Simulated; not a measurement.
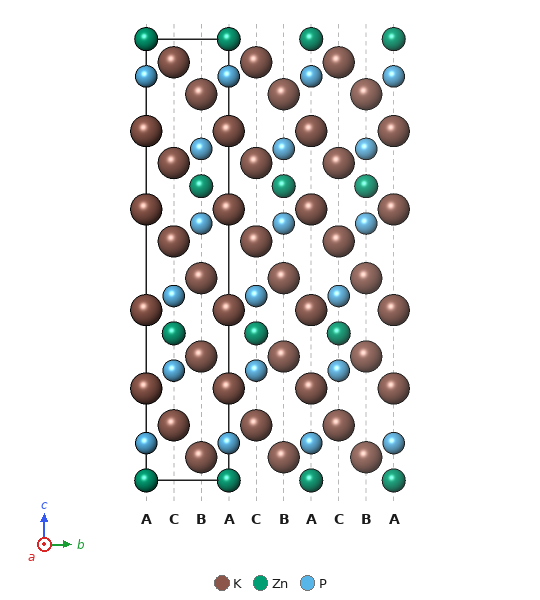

Projection along an edge of the hexagonal mesh, stacking direction c upwards. The dashed lines mark the three columns A (0, 0), B (1/3, 2/3) and C (2/3, 1/3). The sequence starts with the first layer at or above the cell's origin.

K₄ZnP₂ (space group R-3m, No. 166). Coordinates: the end point of a relaxation with the program, DFT PBE, scalar-relativistic, plane waves, PAW.

Q: Give the sequence of layers in one repeat, with element and column.

A: Zn(A) – K(B) – P(A) – K(C) – K(A) – P(C) – K(B) – Zn(C) – K(A) – P(C) – K(B) – K(C) – P(B) – K(A) – Zn(B) – K(C) – P(B) – K(A) – K(B) – P(A) – K(C) (21 layers in 26.30 Å).

Heights of the layers:

| layer | atoms (column) | height (Å) | to next (Å) |
| --- | --- | --- | --- |
| 1 | Zn(A) | 0.00 | 1.38 |
| 2 | K(B) | 1.38 | 0.84 |
| 3 | P(A) | 2.22 | 1.06 |
| 4 | K(C) | 3.29 | 2.19 |
| 5 | K(A) | 5.48 | 1.06 |
| 6 | P(C) | 6.54 | 0.84 |
| 7 | K(B) | 7.38 | 1.38 |
| 8 | Zn(C) | 8.77 | 1.38 |
| 9 | K(A) | 10.15 | 0.84 |
| 10 | P(C) | 10.99 | 1.06 |
| 11 | K(B) | 12.05 | 2.19 |
| 12 | K(C) | 14.25 | 1.06 |
| 13 | P(B) | 15.31 | 0.84 |
| 14 | K(A) | 16.15 | 1.38 |
| 15 | Zn(B) | 17.53 | 1.38 |
| 16 | K(C) | 18.91 | 0.84 |
| 17 | P(B) | 19.75 | 1.06 |
| 18 | K(A) | 20.82 | 2.19 |
| 19 | K(B) | 23.01 | 1.06 |
| 20 | P(A) | 24.07 | 0.84 |
| 21 | K(C) | 24.92 | 1.38 |

Time and hardware: a run of the PBE cell relaxation behind this (7 atoms in its input) took 24 s on 4 threads of Arm Neoverse V1, with a peak memory of 0.73 GiB. Launch command: `dft run input.yaml --threads 4 --pin off --max-ram 9216MiB --backend cpu --events-out ev --progress --plain --runs-dir out`. The host was shared, and the program was a development build.
